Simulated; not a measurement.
**Te$_{2}$Rh: density, localisation and related maps**

```
Te Rh
1.0
     3.92000    0.00000    0.00000
    -1.96000    3.39482    0.00000
     0.00000    0.00000    5.41000
Te Rh
2 1
Direct
  0.33333 0.66667 0.25000
  0.66667 0.33333 0.75000
  0.00000 0.00000 0.00000
```

Space group P-3m1; not relaxed (largest force 0.4 eV/Å); computed without spin polarisation.

Theory: DFT PBE+D3(BJ), scalar-relativistic, plane waves, PAW.

In a PAW calculation such maps are meaningful between the atoms, not at the nuclei.

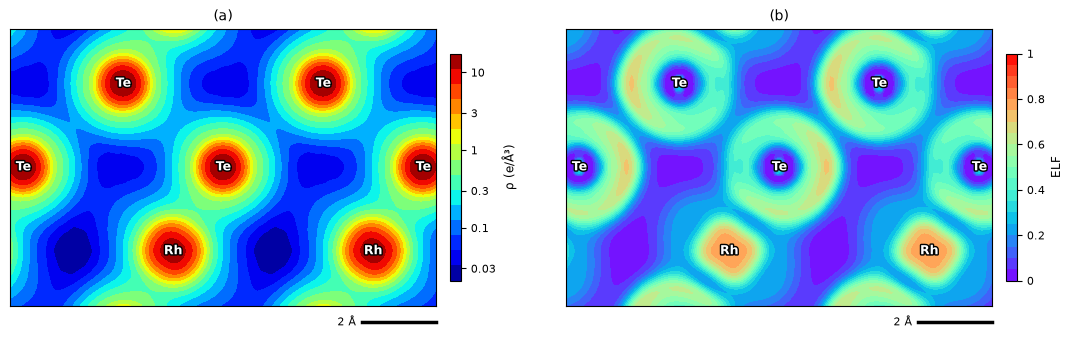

Figure 1. (a) valence charge density (pseudo); (b) electron localisation function on the (110) plane of the conventional cell.

Interpret the plot.

- Atoms in the plane: Te and Rh.
- Te–Rh (2.64 Å): ρ is about 0.47 e/Å³ halfway; the ELF is about 0.50 at the midpoint.
- Between the atoms the lowest density in this plane is 0.02 e/Å³.
- The features right at Rh lie inside the PAW spheres, where the map follows smoothed inner orbitals and isn't to be read closely.

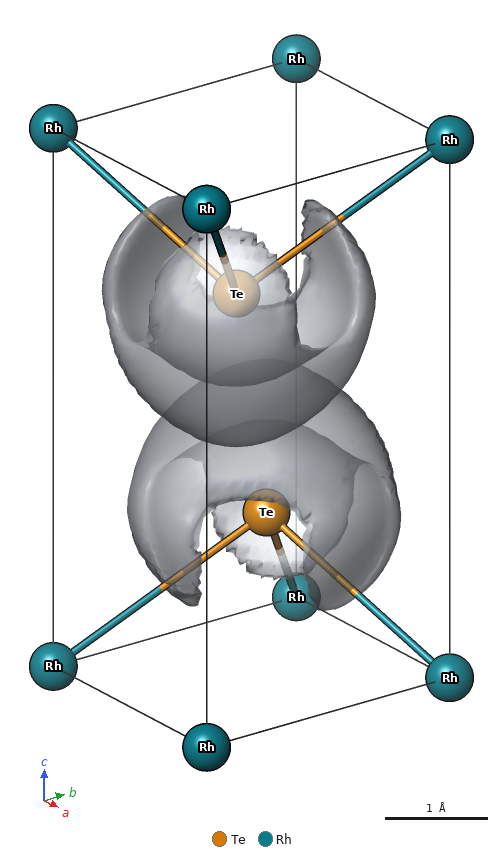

Figure 2. Isosurface of the ELF at 0.55 (grey), seen slightly off an axis. Only the valence region is drawn (cores and ρ < 0.01 e/Å³ removed). Sticks mark near contacts.

Describe the localisation domains.

The ELF exceeds this value in two regions wrapped around Te (the valence shell of each), counted in one cell of 3 atoms. Regions shared between cells count once.

Metal or insulator at this level of theory?

It has no gap at the Fermi level in this calculation; for some compounds with open d or f shells that is a failure of the functional, or of the magnetic order tried, and not a property.

Time and hardware: the PBE+D3(BJ) single point behind this (3 atoms in its input) took 37 s of wall time on one thread (processor not recorded). Command: `dft run input.yaml --threads 1 --pin off --max-ram 1228MiB --backend cpu --events-out ev --progress --plain --runs-dir out`. The program was a development build.
